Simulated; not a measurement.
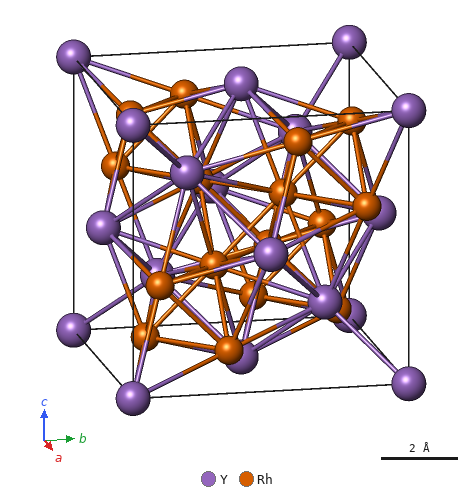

Ball-and-stick representation of a periodic structure, projected slightly off an axis. Atoms at the boundary of the conventional unit cell (the box) are drawn once for each face, edge or corner they touch.

What is this?

The stoichiometry is YRh$_{2}$. Space group Fd-3m (No. 227), lattice face-centred cubic. It belongs to the family called cubic Laves phase (C15, MgCu₂ type). One cell contains 8 Y, 16 Rh, 24 atoms in all. Each Y is bonded to twelve Rh and four Y (about 3.1 Å to Rh, 3.2 Å to Y). Each Rh atom is coordinated by six Y and six Rh (about 3.1 Å to Y, 2.6 Å to Rh). The bonds build a three-dimensional framework.

The model was built from a structure as deposited in the Crystallography Open Database. Earlier steps of the study may have refined or changed the cell and positions. It was run through an electronic-structure code as a DFT input.

At this level of theory the cell isn't at rest (compressed, at 4 GPa), so its distances can differ from those at equilibrium, the more so the softer the solid.

The PBE single point behind this (6 atoms in its input) took 1.8 s on one thread of Intel Xeon Platinum 8488C (Sapphire Rapids), with a peak memory of 0.44 GiB. The host was shared with other jobs. The program was a development build.
